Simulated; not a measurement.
# Band-structure calculation of WTe2

- system: WTe2 (P6₃/mmc, 6 atoms in the cell)
- method: DFT, LDA, plane waves, PAW, no spin polarisation

The structure derives from a Materials Project entry. The geometry comes from this level: r2scan-rvv10. Figures and captions count atoms from 1; the log counts them from 0 in places.

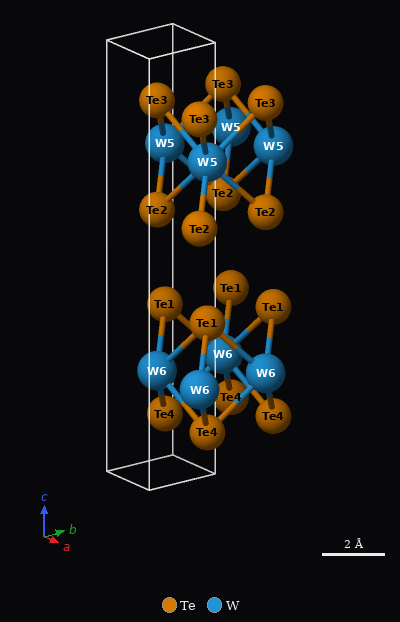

Fig. 1: The structure (ball-and-stick view of the cell of the calculation, repeated 2 × 2 × 1, seen slightly off an axis; atoms are numbered from 1 in the order of the input). An atom can appear more than once, as a periodic image.

Results in brief

- outcome: converged
- space group (tolerance 0.01 Å): P6₃/mmc (194)
- electrons treated: 92
- free energy: −47568.9793 eV
- Fermi energy: 12.102 eV
- gap on the k-point mesh: 0.92 eV
- pressure: −3.59 GPa
- largest force (length of the vector): 0.260 eV/Å
- hardware: 4 threads of Arm Neoverse V1, 24 GiB of memory available, shared host
- wall time: 5.5 s (CPU time 21 s)
- peak memory: 0.6 GiB

Remarks

Warnings of the run: the structure was made exactly symmetric. Spin–orbit coupling is left out, which matters for W.

Input
```yaml
crystal:
  lattice:
    - [3.539122807, 0.0, 0.0]
    - [-1.7695614035, 3.064970258, 0.0]
    - [0.0, 0.0, 14.2059196234]
  atoms:
    - { symbol: Te, position: [0.3333333333, 0.6666666667, 0.3766670483] }
    - { symbol: Te, position: [0.6666666667, 0.3333333333, 0.6233329517] }
    - { symbol: Te, position: [0.6666666667, 0.3333333333, 0.8766682927] }
    - { symbol: Te, position: [0.3333333333, 0.6666666667, 0.1233317073] }
    - { symbol: W, position: [0.3333333333, 0.6666666667, 0.7500005707] }
    - { symbol: W, position: [0.6666666667, 0.3333333333, 0.2499994293] }
kpoints:
  mp_grid: { grid: [12, 12, 2] }
  band_path:
    path:
      - [0.0, 0.0, 0.0]
      - [0.5, 0.0, 0.0]
      - [0.3333333333, 0.3333333333, 0.0]
      - [0.0, 0.0, 0.5]
      - [0.5, 0.0, 0.5]
      - [0.3333333333, 0.3333333333, 0.5]
      - [0.192708, 0.195312, 0.0]
    npoints: 1
hamiltonian:
  xc: lda
scf:
  occupations: { method: fixed }
  n_extra_bands: 5
output:
  forces: true
  stress: true
  eigenvalues: true
  write_density: true
  write_potential: true
  elf: true
  volumetric_format: npy
```

Command:
```bash
dft run input.yaml --threads 4 --pin off --max-ram 5529MiB --backend cpu --events-out ev --progress --plain --runs-dir out
```

What the program printed
```
Warning: the atoms were moved onto the symmetric positions of the space group found under crystal.symmetry.tolerance 1.0e-5 (fractional; no operation is sought that the atoms, as they stand in a round, miss by more than twice it, and no atom is moved by as much as it), and the run uses the moved positions. Before a round's move an operation carried an atom to 1.77e-5 Å from where it should land, the largest such distance. Atom 0 (counting from 0) moved farthest, by 8.84e-6 Å; the longest move in fractions of the cell, of whichever atom, is 0.06 of the tolerance, in 1 round. To run the atoms as typed, lower crystal.symmetry.tolerance until the operations that they miss are no longer found, or set crystal.symmetry.detect: false (a key that needs symmetry detection or time reversal refuses this as the deck is read). The positions used, in the order of the run's atom list: position: [0.3333333333333333, 0.6666666666666666, 0.3766676705]; position: [0.6666666666666666, 0.3333333333333333, 0.6233323295]; position: [0.6666666666666666, 0.3333333333333333, 0.8766676704999999]; position: [0.3333333333333333, 0.6666666666666666, 0.12333232950000003]; position: [0.3333333333333333, 0.6666666666666666, 0.75]; position: [0.6666666666666666, 0.3333333333333333, 0.25000000000000006]; The lattice was moved too: crystal.lattice keeps the space group found at crystal.symmetry.tolerance 1.0e-5 only nearly: the operation that it misses by the most changes a squared length by the fraction 1.42e-11. The run uses the lattice that is a stretch of the typed one, with no rotation, onto the one that keeps every operation to a double's rounding (on a very oblique basis the stretch itself rounds by more); the deck's lattice vector that moved farthest moved by 1.45e-11 Å. To run the lattice as typed, set crystal.symmetry.detect: false, as for the atoms. crystal.lattice made exact, in Å and degrees: [[3.5391228070144964, 0.0, 0.0], [-1.7695614035072482, 3.0649702579874454, 0.0], [0.0, 0.0, 14.2059196234]]. Pasted over the deck's crystal.lattice, beside positions in fractional coordinates, it runs the same cell (given as lengths and angles, that cell in the form's own orientation, a rigid turn of the misfit's size from the one run here, for which a checkpoint.post_process_only pass over this run's state can be refused: where this run relaxes nothing, give such a pass this deck's own crystal.lattice, as typed; behind a relaxation, as crystal.lattice, the state's own cell, identity.cell in its checkpoint.json), and a matrix so pasted ends this notice, except on a very skew basis of the lattice, where the rounding of the pasted numbers themselves can read as a misfit: the cell is then moved again, and that move is told again. The lattice as run is in this notice's lattice.as_run_ang field (Run.prep()["deck_notices"] in Python, the deck_notice line of an events file, deck_notices of dft run --dry-run=json, or deck_notices in record.json in the deck's checkpoint.write directory).
scf.n_extra_bands = 5 over 46 filled bands (N_el = 92.0): the run solves 51 bands
Engine: dft, aarch64-unknown-linux-gnu
Pseudopotentials: kind: paw
Pseudopotential: Te, paw, valence charge 16, recommended cutoff 420 eV (normal), Te.paw
Pseudopotential: W, paw, valence charge 14, recommended cutoff 420 eV (normal), W.paw
Functional definition: SPW92
  exchange = slater_x
  correlation = pw_c
Crystal: 6 atoms, lattice volume = 154.096 Å³
Basis set: ecut = 420 eV, 2981 PW (Γ)
Bands: 51, of which v1, the nominal top of the filled ones, is band 46 counted from 1 (45 counted from 0)
Symmetry: 24 space group operations
Space group: P63/mmc (ITA 194), of the structure as read, at distance tolerance 5.4e-5 Å
k-points: 38 of 288
Non-local potential: Te, projectors of the file, l = 0: 2, l = 1: 2, l = 2: 2, l = 3: 2
Non-local potential: W, projectors of the file, l = 0: 3, l = 1: 2, l = 2: 2, l = 3: 1
PAW form: soft (Blöchl's): semilocal exchange-correlation on the pseudo side does not see the compensation charge
PAW frozen core: Te, regenerated for the run's functional, and the local potential with it (the file was generated under x = pbe(κ = 0.804, μ = 0.2195149727645171), c = pbe(β = 0.06672455060314922))
PAW frozen core: W, regenerated for the run's functional, and the local potential with it (the file was generated under x = pbe(κ = 0.804, μ = 0.2195149727645171), c = pbe(β = 0.06672455060314922))
PAW one-centre angular grid: Te, 590 points (default); XC on 64 Gauss nodes
PAW one-centre angular grid: W, 590 points (default); XC on 64 Gauss nodes
Initial density: superposition of atomic densities (neutral atoms: chi_scale 0, normalization atom), corrected by the library's trained network
Initial wavefunctions: pseudopotential atomic-orbital guess
Functional: x = slater, c = lda
SCF iter   1: F=—  HF=-47568.983085 eV  |F-HF|=—  |Δ(HF+E_count)|=         —  Δρ=6.21e-3  dr2=3.15e-2  ethr=1.77e-3  ⟨swp⟩=5.2  Hψ=7264  notcnv=0  defer=77
preconditioner: auto → Resta (q_TF=auto, 2.504 Å⁻¹)  ε∞=8.3  [insulator: Δε(μ)=0.932 eV  Ē_g=6.626 eV  n_scr=52 (ndim 8)  ℏωp=17.9 eV  f_vac=0.030  ε∞_Penn≈8.3]
SCF iter   2: F=—  HF=-47568.979269 eV  |F-HF|=—  |Δ(HF+E_count)|=   3.82e-3  Δρ=3.33e-3  dr2=7.98e-3  ethr=3.42e-5  ⟨swp⟩=3.1  Hψ=3618  notcnv=0  defer=114
SCF iter   3: F=—  HF=-47568.979284 eV  |F-HF|=—  |Δ(HF+E_count)|=   1.53e-5  Δρ=1.38e-3  dr2=1.85e-3  ethr=8.68e-6  ⟨swp⟩=2.0  Hψ=2356  notcnv=0  defer=112
SCF iter   4: F=—  HF=-47568.979288 eV  |F-HF|=—  |Δ(HF+E_count)|=   3.85e-6  Δρ=1.85e-4  dr2=7.80e-5  ethr=2.01e-6  ⟨swp⟩=2.0  Hψ=2443  notcnv=0  defer=112
SCF iter   5: F=—  HF=-47568.979281 eV  |F-HF|=—  |Δ(HF+E_count)|=   7.18e-6  Δρ=7.19e-5  dr2=1.14e-5  ethr=8.48e-8  ⟨swp⟩=2.3  Hψ=2400  notcnv=0  defer=68
SCF iter   6: F=—  HF=-47568.979284 eV  |F-HF|=—  |Δ(HF+E_count)|=   3.26e-6  Δρ=1.50e-5  dr2=5.54e-7  ethr=1.24e-8  ⟨swp⟩=2.1  Hψ=2330  notcnv=0  defer=70
SCF iter   7: F=-47568.979284 eV  HF=-47568.979284 eV  |F-HF|=4.15e-9  |Δ(HF+E_count)|=   6.22e-8  Δρ=2.67e-6  dr2=1.40e-8  ethr=1.09e-10  ⟨swp⟩=15.8  Hψ=15139  notcnv=0
SCF 1 converged in 7 iterations: F = -47568.979284 eV  dr2 = 1.40e-8
  greatest PAW one-centre occupation: 1.000 electrons in one spin orbital (limit 2), on the W atom at site 5 (counted from 0), in its partial waves of l = 0
```

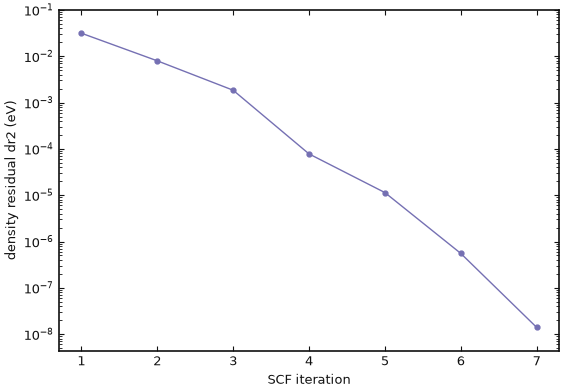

Fig. 2: Convergence of the self-consistent field: density residual dr2 against the SCF iteration. The residual falls at every step.

```
NSCF: frozen V_eff on 7 k-points
SCF converged after 7 iterations
Free energy (F): -47568.979284 eV
Harris-Foulkes:  -47568.979284 eV  (|F-HF|=4.15e-9)
Internal energy: -47568.979284 eV  (E = F + TS)
E sigma→0 (E₀):  -47568.979284 eV
Fermi energy:    12.101891 eV
--- Per-component energies (eV) ---
  E_band       = -1271.230414
  E_kinetic    = 1632.138624
  E_local      = -7380.519149  (includes V_loc(G=0)·N_el)
  E_nonlocal   = -1202.819443
  E_hartree    = 4186.777470
  E_xc         = -1026.457311
  E_vxc        = -898.773456  (∫ρ·V_xc dr)
  E_paw        = -34662.155777  (= ΣΔE_a)
  E_vpaw       = -1794.814594  (= ΣTr[D̂ρ^β])
  E_aug_tail   = -0.000830  (compensation charges beyond the density's cutoff)
  E_ewald      = -9119.223820
  E_core_change = 3.280951  (= ΣΔE_core)
  E_smearing   = -0.000000  (= −TS)
  E_closure    = 0.000000  (closes the sum)
  Σ components = -47568.979284   (vs F -47568.979284, Δ=0.00e0)
--- Forces (eV/Å), atoms counted from 1 ---
  atom   1  Te     0.00000000     0.00000000    -0.25961719
  atom   2  Te    -0.00000000    -0.00000000     0.25961719
  atom   3  Te     0.00000000    -0.00000000    -0.25961719
  atom   4  Te    -0.00000000     0.00000000     0.25961719
  atom   5  W     -0.00000000     0.00000000     0.00000000
  atom   6  W     -0.00000000    -0.00000000    -0.00000000
  max |Σ_I F_I| component: 5.55e-17 eV/Å
--- Stress (GPa, compression-positive) ---
       -3.837892       0.000000      -0.000000
        0.000000      -3.837892      -0.000000
       -0.000000      -0.000000      -3.108386
  P = ⅓ Tr σ = -3.5947 GPa (-35.947 kbar)
--- Band table (eV; the first three rows and the last of 38) ---
  k-point 0: bands = ["-61.8133", "-61.8133", "-26.0555", "-26.0555", "-26.0295", "-26.0295", "-26.0295", "-26.0295", "-24.4752", "-24.4752", "-24.4750", "-24.4750", "-24.4629", "-24.4629", "-24.4628", "-24.4628", "-24.4211", "-24.4211", "-24.4202", "-24.4202", "-24.4141", "-24.4130", "-24.4083", "-24.4083", "-24.4075", "-24.4075", "-24.4042", "-24.4031", "-1.2323", "-1.0131", "-0.1340", "0.2589", "5.8194", "6.9302", "8.9826", "10.1444", "10.1444", "10.1580", "10.1580", "11.0660", "11.0660", "11.0996", "11.0996", "11.1297", "11.5003", "12.0926", "15.0423", "15.0423", "15.1341", "15.1341", "15.2647"]
  k-point 1: bands = ["-61.8133", "-61.8133", "-26.0555", "-26.0555", "-26.0295", "-26.0295", "-26.0295", "-26.0295", "-24.4751", "-24.4751", "-24.4751", "-24.4751", "-24.4629", "-24.4629", "-24.4629", "-24.4629", "-24.4207", "-24.4207", "-24.4207", "-24.4207", "-24.4136", "-24.4136", "-24.4079", "-24.4079", "-24.4079", "-24.4079", "-24.4036", "-24.4036", "-1.1383", "-1.1383", "0.0749", "0.0749", "6.2746", "6.2746", "9.9681", "9.9681", "10.1511", "10.1511", "10.1511", "10.1511", "11.0828", "11.0828", "11.0828", "11.0828", "11.9653", "11.9653", "15.0702", "15.0702", "15.0702", "15.0702", "15.3871"]
  k-point 2: bands = ["-61.8131", "-61.8131", "-26.0567", "-26.0567", "-26.0355", "-26.0355", "-26.0314", "-26.0314", "-24.4738", "-24.4737", "-24.4736", "-24.4735", "-24.4636", "-24.4636", "-24.4621", "-24.4621", "-24.4213", "-24.4203", "-24.4201", "-24.4192", "-24.4137", "-24.4134", "-24.4081", "-24.4080", "-24.4076", "-24.4069", "-24.4035", "-24.4024", "-1.1310", "-0.9120", "-0.0653", "0.3199", "5.9381", "7.0458", "8.9320", "9.8733", "9.8975", "10.2254", "10.2448", "10.6240", "10.9161", "10.9562", "11.0417", "11.1555", "11.7378", "11.9897", "14.7341", "14.7882", "14.8190", "14.9081", "15.0467"]
  k-point 37: bands = ["-61.8096", "-61.8096", "-26.1019", "-26.1019", "-26.0883", "-26.0883", "-26.0761", "-26.0761", "-24.4645", "-24.4645", "-24.4632", "-24.4632", "-24.4605", "-24.4605", "-24.4495", "-24.4495", "-24.4268", "-24.4268", "-24.4262", "-24.4262", "-24.3966", "-24.3966", "-24.3961", "-24.3961", "-24.3919", "-24.3919", "-24.3904", "-24.3904", "1.3329", "1.3329", "1.5755", "1.5755", "6.9746", "6.9746", "7.2178", "7.2178", "7.9386", "7.9386", "8.4311", "8.4311", "9.1675", "9.1675", "10.0705", "10.0705", "11.9589", "11.9589", "13.0634", "13.0634", "14.0194", "14.0194", "14.8213"]
```

File v_z.tsv
```
# z_ang	v_es[eV]	v_tot[eV]
# format = dft-planar-average/11
# xc	lda
# density_cutoff_ev	1680
# datasets	Te=:simpson_from_first_knot:soft:shift=-2850044	W=:simpson_from_first_knot:soft:shift=-1894177
# lattice	3.539122807	0.000000000	0.000000000
# lattice	-1.769561404	3.064970258	0.000000000
# lattice	0.000000000	0.000000000	14.205919623
# sites	6
# site	52	0.000000000	2.043313505	5.350910652
# site	52	1.769561404	1.021656753	8.855008972
# site	52	1.769561404	1.021656753	12.453870464
# site	52	0.000000000	2.043313505	1.752049160
# site	74	0.000000000	2.043313505	10.654439718
# site	74	1.769561404	1.021656753	3.551479906
0.000000	1.616107e1	1.008468e1
0.147978	1.606851e1	9.891941e0
0.295957	1.578824e1	9.321490e0
0.443935	1.526604e1	8.345271e0
0.591913	1.442918e1	6.925638e0
0.739892	1.299245e1	4.812993e0
0.887870	1.103555e1	2.122255e0
1.035848	9.427223e0	-2.510248e-1
1.183827	8.884689e0	-1.566689e0
1.331805	9.504648e0	-1.666763e0
1.479783	1.083055e1	-9.179122e-1
1.627762	1.205797e1	-7.425085e-2
1.775740	1.239792e1	6.107213e-2
1.923718	1.156843e1	-8.163112e-1
2.071697	9.961511e0	-2.308896e0
2.219675	8.337873e0	-3.683550e0
2.367653	7.324875e0	-4.412659e0
2.515632	7.092350e0	-4.455853e0
2.663610	7.082419e0	-4.462455e0
2.811588	6.341175e0	-5.422273e0
2.959567	4.549783e0	-7.640975e0
3.107545	2.360492e0	-1.037349e1
3.255523	4.280376e-1	-1.281032e1
3.403502	-8.837879e-1	-1.445571e1
3.551480	-1.342684e0	-1.502669e1
3.699458	-8.837879e-1	-1.445571e1
3.847437	4.280376e-1	-1.281032e1
3.995415	2.360492e0	-1.037349e1
4.143393	4.549783e0	-7.640975e0
4.291372	6.341175e0	-5.422273e0
4.439350	7.082419e0	-4.462455e0
4.587328	7.092350e0	-4.455853e0
4.735307	7.324875e0	-4.412659e0
4.883285	8.337873e0	-3.683550e0
5.031263	9.961511e0	-2.308896e0
5.179242	1.156843e1	-8.163112e-1
5.327220	1.239792e1	6.107213e-2
5.475198	1.205797e1	-7.425085e-2
5.623177	1.083055e1	-9.179122e-1
5.771155	9.504648e0	-1.666763e0
5.919133	8.884689e0	-1.566689e0
6.067112	9.427223e0	-2.510248e-1
6.215090	1.103555e1	2.122255e0
6.363068	1.299245e1	4.812993e0
6.511046	1.442918e1	6.925638e0
6.659025	1.526604e1	8.345271e0
6.807003	1.578824e1	9.321490e0
6.954981	1.606851e1	9.891941e0
7.102960	1.616107e1	1.008468e1
7.250938	1.606851e1	9.891941e0
7.398916	1.578824e1	9.321490e0
7.546895	1.526604e1	8.345271e0
7.694873	1.442918e1	6.925638e0
7.842851	1.299245e1	4.812993e0
7.990830	1.103555e1	2.122255e0
8.138808	9.427223e0	-2.510248e-1
8.286786	8.884689e0	-1.566689e0
8.434765	9.504648e0	-1.666763e0
8.582743	1.083055e1	-9.179122e-1
8.730721	1.205797e1	-7.425085e-2
8.878700	1.239792e1	6.107213e-2
9.026678	1.156843e1	-8.163112e-1
9.174656	9.961511e0	-2.308896e0
9.322635	8.337873e0	-3.683550e0
9.470613	7.324875e0	-4.412659e0
9.618591	7.092350e0	-4.455853e0
9.766570	7.082419e0	-4.462455e0
9.914548	6.341175e0	-5.422273e0
10.062526	4.549783e0	-7.640975e0
10.210505	2.360492e0	-1.037349e1
10.358483	4.280376e-1	-1.281032e1
10.506461	-8.837879e-1	-1.445571e1
10.654440	-1.342684e0	-1.502669e1
10.802418	-8.837879e-1	-1.445571e1
10.950396	4.280376e-1	-1.281032e1
11.098375	2.360492e0	-1.037349e1
11.246353	4.549783e0	-7.640975e0
11.394331	6.341175e0	-5.422273e0
11.542310	7.082419e0	-4.462455e0
11.690288	7.092350e0	-4.455853e0
11.838266	7.324875e0	-4.412659e0
11.986245	8.337873e0	-3.683550e0
12.134223	9.961511e0	-2.308896e0
12.282201	1.156843e1	-8.163112e-1
12.430180	1.239792e1	6.107213e-2
12.578158	1.205797e1	-7.425085e-2
12.726136	1.083055e1	-9.179122e-1
12.874115	9.504648e0	-1.666763e0
13.022093	8.884689e0	-1.566689e0
13.170071	9.427223e0	-2.510248e-1
13.318050	1.103555e1	2.122255e0
13.466028	1.299245e1	4.812993e0
13.614006	1.442918e1	6.925638e0
13.761985	1.526604e1	8.345271e0
13.909963	1.578824e1	9.321490e0
14.057941	1.606851e1	9.891941e0
```

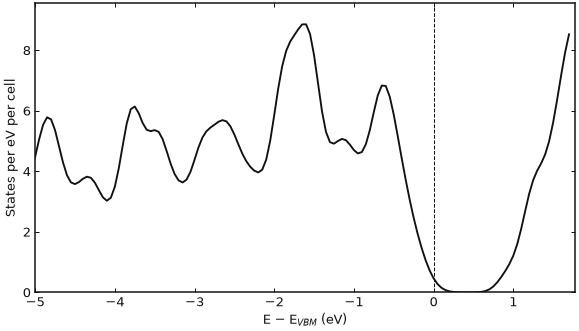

Fig. 3: Density of states (the curve is built from the levels of the k mesh with Gaussians 0.3 eV wide, which also blur the band edges), with energies from the valence-band top. There is a gap of 0.92 eV on the k-point mesh. The curves stop near 1.7 eV above the Fermi level, where the computed bands end. Small ripples come from the finite k-point mesh.

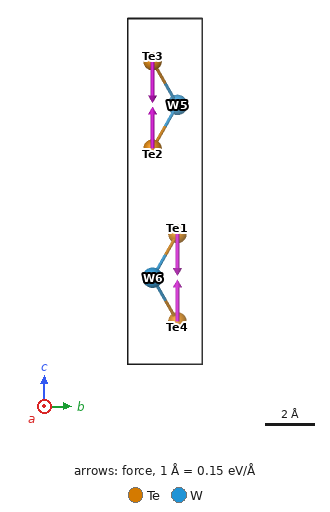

Fig. 4: Forces on the atoms as pink arrows (ball-and-stick view of the cell of the calculation, along the a axis; atoms are numbered from 1 in the order of the input). The largest act on all 4 Te atoms (0.26 eV/Å). The geometry is not a stationary point of this energy.

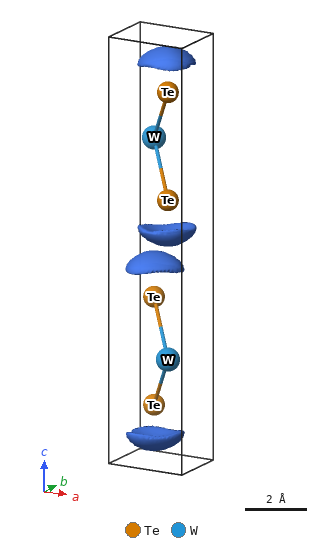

Fig. 5: Isosurface of the electron localisation function at 0.7 (blue), seen slightly off an axis. Only the valence region is drawn (cores and ρ < 0.01 e/Å³ removed). Sticks mark near contacts. The outline is the cell set on symmetry axes. Along the contacts the grid gives the following. Te–W (2.72 Å): the ELF is about 0.60 at the midpoint. The fields are those of the smooth PAW valence density.

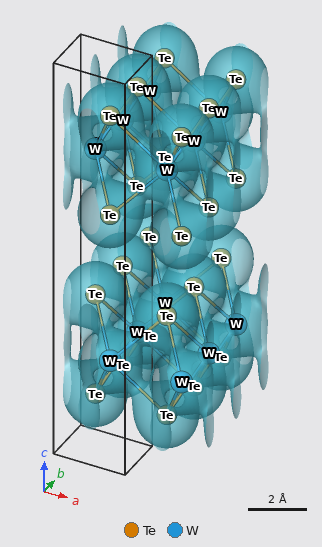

Fig. 6: Isosurface of the valence electron density at 0.4 e/Å³ (cyan), seen at an oblique angle. Sticks mark near contacts. The outline is the cell set on symmetry axes. At this value the density is joined into sheets; it holds about 80 % of the electrons treated as valence (semicore included). On the grid the lowest density along these lines, outside the cores, is 0.47 e/Å³ (Te–W, 2.72 Å).
